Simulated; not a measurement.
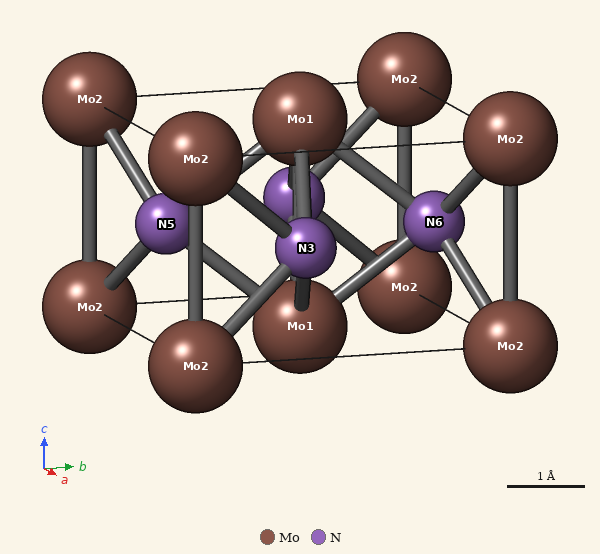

Figure 1. The structure (ball-and-stick view of the cell of the calculation, seen slightly off an axis; atoms are numbered from 1 in the order of the input).

## What a change does: single-point calculation on MoN2

System: MoN2 (P4/mbm, 6 atoms in the cell).
Method of run 1: DFT PBE, scalar-relativistic, plane waves, PAW, no spin polarisation.

The structure derives from a Materials Project entry. Text and figures count atoms from 1; the logs count them from 0 in places.

Input, run 1:
```yaml
crystal:
  lattice:
    - [4.3330619473, 0.0, 0.0]
    - [0.0, 4.3330619473, 0.0]
    - [0.0, 0.0, 2.7518917152]
  atoms:
    - { symbol: Mo, position: [0.5, 0.5, 0.0] }
    - { symbol: Mo, position: [0.0, 0.0, 0.0] }
    - { symbol: "N", position: [0.8879039728, 0.3879039728, 0.5] }
    - { symbol: "N", position: [0.1120960272, 0.6120960272, 0.5] }
    - { symbol: "N", position: [0.3879039728, 0.1120960272, 0.5] }
    - { symbol: "N", position: [0.6120960272, 0.8879039728, 0.5] }
basis:
  ecutwfc: 420
kpoints:
  mp_grid: { grid: [12, 12, 18] }
hamiltonian:
  xc: pbe
scf:
  occupations: { method: gaussian, width: 0.15 }
output:
  forces: true
  stress: true
  eigenvalues: true
  write_density: true
  write_potential: true
  elf: true
  volumetric_format: npy
```

Launched with:
```bash
dft run input.yaml --threads 1 --pin off --max-ram 2560MiB --backend cpu --events-out ev --progress --plain --runs-dir out
```

Hardware: 1 thread of Intel Xeon (Granite Rapids), 192 GiB of memory available, shared host.

Output, shortened to warnings, some set-up lines, iterations and results (run 1):
```
Basis set: ecut = 420 eV, 1009 PW (Γ), exchange–correlation on 60×60×40 points (8 copies of the dense FFT grid, shifted against one another)
Symmetry: 16 space group operations
k-points: 280 of 2592
Initial density: superposition of atomic densities (neutral atoms: chi_scale 0, normalization atom), corrected by the library's trained network
[...]
SCF iter   1: F=—  HF=-11447.437602 eV  |F-HF|=—  |Δ(HF+E_count)|=         —  Δρ=1.83e-2  dr2=2.00e-1  ethr=1.77e-3  ⟨swp⟩=5.0  Hψ=34680  notcnv=0
SCF iter   2: F=—  HF=-11447.411809 eV  |F-HF|=—  |Δ(HF+E_count)|=   2.58e-2  Δρ=8.63e-3  dr2=4.35e-2  ethr=4.17e-4  ⟨swp⟩=1.0  Hψ=10640  notcnv=0
SCF iter   3: F=—  HF=-11447.405127 eV  |F-HF|=—  |Δ(HF+E_count)|=   6.68e-3  Δρ=1.78e-3  dr2=8.43e-4  ethr=9.06e-5  ⟨swp⟩=2.1  Hψ=10531  notcnv=0
SCF iter   4: F=—  HF=-11447.404982 eV  |F-HF|=—  |Δ(HF+E_count)|=   1.45e-4  Δρ=2.50e-4  dr2=3.36e-5  ethr=1.76e-6  ⟨swp⟩=2.6  Hψ=12729  notcnv=0
SCF iter   5: F=—  HF=-11447.405086 eV  |F-HF|=—  |Δ(HF+E_count)|=   1.05e-4  Δρ=6.19e-5  dr2=1.81e-6  ethr=7.00e-8  ⟨swp⟩=2.1  Hψ=12099  notcnv=0
SCF iter   6: F=—  HF=-11447.405087 eV  |F-HF|=—  |Δ(HF+E_count)|=   1.63e-7  Δρ=1.26e-5  dr2=1.06e-7  ethr=2.08e-10  ⟨swp⟩=12.5  Hψ=59383  notcnv=0
SCF iter   7: F=-11447.405087 eV  HF=-11447.405087 eV  |F-HF|=6.55e-11  |Δ(HF+E_count)|=   2.00e-9  Δρ=2.64e-6  dr2=3.35e-9  ethr=2.08e-10  ⟨swp⟩=7.9  Hψ=47370  notcnv=0
SCF 1 converged in 7 iterations: F = -11447.405087 eV  dr2 = 3.35e-9
SCF converged after 7 iterations
Free energy (F): -11447.405087 eV
Harris-Foulkes:  -11447.405087 eV  (|F-HF|=6.55e-11)
Internal energy: -11447.384491 eV  (E = F + TS)
E sigma→0 (E₀):  -11447.394789 eV
Entropy (-TS):   -0.020595 eV (-3.433 meV/atom)
Fermi energy:    19.103142 eV
--- Per-component energies (eV) ---
  E_band       = -12.671744
  E_kinetic    = 1408.818506
  E_local      = -2010.167871  (includes V_loc(G=0)·N_el)
  E_nonlocal   = 466.590972
  E_hartree    = 624.265995
  E_xc         = -607.885933
  E_vxc        = -764.734158  (∫ρ·V_xc dr)
  E_paw        = -6909.734823  (= ΣΔE_a)
  E_vpaw       = -361.710883  (= ΣTr[D̂ρ^β])
  E_aug_tail   = 0.000384  (compensation charges beyond the density's cutoff)
  E_ewald      = -4419.271721
  E_smearing   = -0.020595  (= −TS)
  E_closure    = -0.000000  (closes the sum)
  Σ components = -11447.405087   (vs F -11447.405087, Δ=0.00e0)
--- Forces (eV/Å), atoms counted from 1 ---
  atom   1  Mo     0.00000000    -0.00000000     0.00000000
  atom   2  Mo     0.00000000     0.00000000     0.00000000
  atom   3  N      0.00432010     0.00432010     0.00000000
  atom   4  N     -0.00432010    -0.00432010     0.00000000
  atom   5  N      0.00432010    -0.00432010     0.00000000
  atom   6  N     -0.00432010     0.00432010     0.00000000
  max |Σ_I F_I| component: 1.04e-17 eV/Å
--- Stress (GPa, compression-positive) ---
        0.071178       0.000000       0.000000
        0.000000       0.071178       0.000000
        0.000000       0.000000       0.146942
  P = ⅓ Tr σ = 0.0964 GPa (0.964 kbar)
```

For run 2 the input was changed thus:
```diff
-  mp_grid: { grid: [12, 12, 18] }
+  mp_grid: { grid: [12, 12, 20] }
-  write_density: true
-  write_potential: true
-  elf: true
-  volumetric_format: npy
```

How does run 2 compare with run 1?

The free energy of run 2 is 0.49 meV per atom higher, which measures how much it depends on this numerical setting. The number of SCF iterations is the same. The irreducible k-points go from 280 to 308.

Output, shortened to warnings, some set-up lines, iterations and results (run 2):
```
Basis set: ecut = 420 eV, 1009 PW (Γ), exchange–correlation on 60×60×40 points (8 copies of the dense FFT grid, shifted against one another)
Symmetry: 16 space group operations
k-points: 308 of 2880
Initial density: superposition of atomic densities (neutral atoms: chi_scale 0, normalization atom), corrected by the library's trained network
[...]
SCF iter   1: F=—  HF=-11447.435504 eV  |F-HF|=—  |Δ(HF+E_count)|=         —  Δρ=1.85e-2  dr2=2.06e-1  ethr=1.77e-3  ⟨swp⟩=5.0  Hψ=38151  notcnv=0
SCF iter   2: F=—  HF=-11447.409027 eV  |F-HF|=—  |Δ(HF+E_count)|=   2.65e-2  Δρ=8.71e-3  dr2=4.46e-2  ethr=4.29e-4  ⟨swp⟩=1.0  Hψ=11704  notcnv=0
SCF iter   3: F=—  HF=-11447.402196 eV  |F-HF|=—  |Δ(HF+E_count)|=   6.83e-3  Δρ=1.79e-3  dr2=8.52e-4  ethr=9.29e-5  ⟨swp⟩=2.1  Hψ=11490  notcnv=0
SCF iter   4: F=—  HF=-11447.402047 eV  |F-HF|=—  |Δ(HF+E_count)|=   1.49e-4  Δρ=2.53e-4  dr2=3.52e-5  ethr=1.77e-6  ⟨swp⟩=2.6  Hψ=13930  notcnv=0
SCF iter   5: F=—  HF=-11447.402149 eV  |F-HF|=—  |Δ(HF+E_count)|=   1.02e-4  Δρ=6.34e-5  dr2=1.89e-6  ethr=7.33e-8  ⟨swp⟩=2.1  Hψ=13284  notcnv=0
SCF iter   6: F=—  HF=-11447.402150 eV  |F-HF|=—  |Δ(HF+E_count)|=   1.56e-7  Δρ=1.28e-5  dr2=1.10e-7  ethr=3.93e-9  ⟨swp⟩=2.7  Hψ=14549  notcnv=0
SCF iter   7: F=-11447.402150 eV  HF=-11447.402150 eV  |F-HF|=2.47e-10  |Δ(HF+E_count)|=   2.96e-9  Δρ=2.70e-6  dr2=3.67e-9  ethr=2.08e-10  ⟨swp⟩=7.3  Hψ=33849  notcnv=0
SCF 1 converged in 7 iterations: F = -11447.402150 eV  dr2 = 3.67e-9
SCF converged after 7 iterations
Free energy (F): -11447.402150 eV
Harris-Foulkes:  -11447.402150 eV  (|F-HF|=2.47e-10)
Internal energy: -11447.378545 eV  (E = F + TS)
E sigma→0 (E₀):  -11447.390347 eV
Entropy (-TS):   -0.023605 eV (-3.934 meV/atom)
Fermi energy:    19.111673 eV
--- Per-component energies (eV) ---
  E_band       = -12.680893
  E_kinetic    = 1408.823971
  E_local      = -2010.149904  (includes V_loc(G=0)·N_el)
  E_nonlocal   = 466.589799
  E_hartree    = 624.250650
  E_xc         = -607.886426
  E_vxc        = -764.734680  (∫ρ·V_xc dr)
  E_paw        = -6909.735296  (= ΣΔE_a)
  E_vpaw       = -361.711019  (= ΣTr[D̂ρ^β])
  E_aug_tail   = 0.000384  (compensation charges beyond the density's cutoff)
  E_ewald      = -4419.271721
  E_smearing   = -0.023605  (= −TS)
  E_closure    = -0.000000  (closes the sum)
  Σ components = -11447.402150   (vs F -11447.402150, Δ=0.00e0)
--- Forces (eV/Å), atoms counted from 1 ---
  atom   1  Mo     0.00000000    -0.00000000     0.00000000
  atom   2  Mo     0.00000000     0.00000000     0.00000000
  atom   3  N     -0.00485715    -0.00485715     0.00000000
  atom   4  N      0.00485715     0.00485715     0.00000000
  atom   5  N     -0.00485715     0.00485715     0.00000000
  atom   6  N      0.00485715    -0.00485715     0.00000000
  max |Σ_I F_I| component: 3.47e-18 eV/Å
--- Stress (GPa, compression-positive) ---
        0.209568       0.000000       0.000000
        0.000000       0.209568       0.000000
        0.000000       0.000000      -0.052294
  P = ⅓ Tr σ = 0.1223 GPa (1.223 kbar)
```

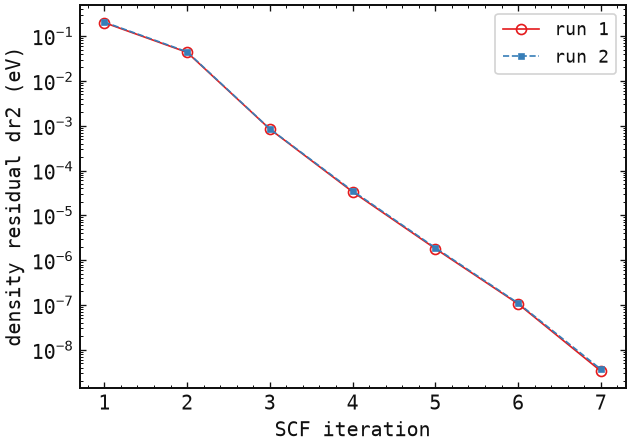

Figure 2. Convergence of the two runs: density residual dr2 against the SCF iteration. Run 1 takes 7 iterations in all, and run 2 takes 7.

The two runs side by side:

| quantity | run 1 | run 2 |
| --- | --- | --- |
| outcome | converged | converged |
| free energy per atom (eV) | −1907.9008 | −1907.9004 |
| energy per atom, smearing taken to zero (eV) | −1907.8991 | −1907.8984 |
| gap on the mesh (eV) | 0.00 | 0.00 |
| pressure (GPa) | 0.10 | 0.12 |
| largest force (eV/Å) | 0.006 | 0.007 |
| SCF iterations | 7 | 7 |
| irreducible k-points | 280 | 308 |
| plane waves at Γ | 1009 | 1009 |
| wall time (shared host) | 15 s | 13 s |
